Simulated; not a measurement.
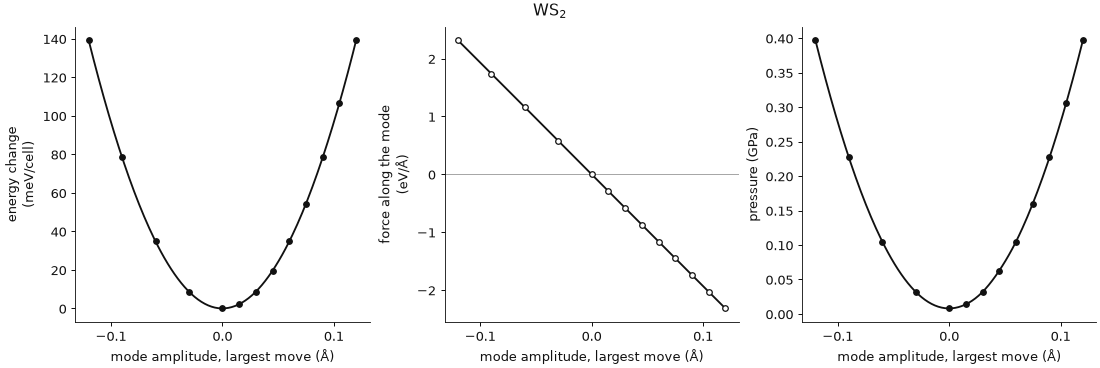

Figure. Energy change, force along the mode and pressure against mode amplitude for WS₂, space group P6_3/mmc (No. 194).

The points at mode amplitude −0.09, −0.03, 0.06 and 0.12 follow from computed ones by symmetry.

The energy rises on both sides of the starting structure, which is therefore the lowest of these points. The energy change is 139.2 meV/cell at mode amplitude −0.120 Å and 139.2 meV/cell at 0.120 Å; the lowest computed point is at mode amplitude 0.000 Å (0.0 meV/cell). The force along the mode falls from 2.32 eV/Å at mode amplitude −0.120 Å to −2.32 eV/Å at 0.120 Å, and changes sign near 0.000 Å. The pressure goes from 0.397 GPa at mode amplitude −0.120 Å to 0.397 GPa at 0.120 Å, not monotonically, with a low of 0.008 GPa at 0.000 Å. The harmonic force constant k (E = k x²/2 near the start) is 19.4 eV/Å².

Method: a normal mode of the cell frozen into a crystal at growing amplitude, by plane-wave density functional theory with PAW datasets, free energies less that of the undisturbed cell, pressure positive in compression; scalar-relativistic. Level: PBE, no spin polarisation.

```tsv
setting	value
wave cutoff	420 eV
k mesh	12×12×2
occupations	Gaussian
smearing width	0.05 eV
k shift	(0, 0, 0) (mesh steps)
start	relaxed
```

The given structure:
```xyz
6
Lattice="3.1878 0.0000 0.0000 -1.5939 2.7607 0.0000 0.0000 0.0000 14.7750" Properties=species:S:1:pos:R:3 pbc="T T T"
W     0.0000    1.8405    3.6937
W     1.5939    0.9202   11.0812
S     0.0000    1.8405    9.5102
S     1.5939    0.9202    2.1227
S     0.0000    1.8405   12.6523
S     1.5939    0.9202    5.2648
```

Displacement pattern for amplitude 1 (x, y, z for each atom, in the order of the cell):
```tsv
atom	x	y	z
W1	0.00	0.00	0.00
W2	0.00	0.00	0.00
S3	-0.71	-0.71	0.00
S4	0.00	0.00	0.00
S5	0.71	0.71	0.00
S6	0.00	0.00	0.00
```

Run times: 9 of the runs behind this (PBE single point; inputs of 6 atoms) took 11 to 16 s of wall time each (median 12 s), on 2 threads of Intel Xeon 6975P-C (Granite Rapids) or Intel Xeon at 2.5 GHz (Skylake/Cascade Lake). Launch command: `dft run input.yaml --threads 2 --pin off --max-ram 5120MiB --backend cpu --events-out ev --progress --plain --runs-dir out`. The hosts were shared, and the program was a development build.
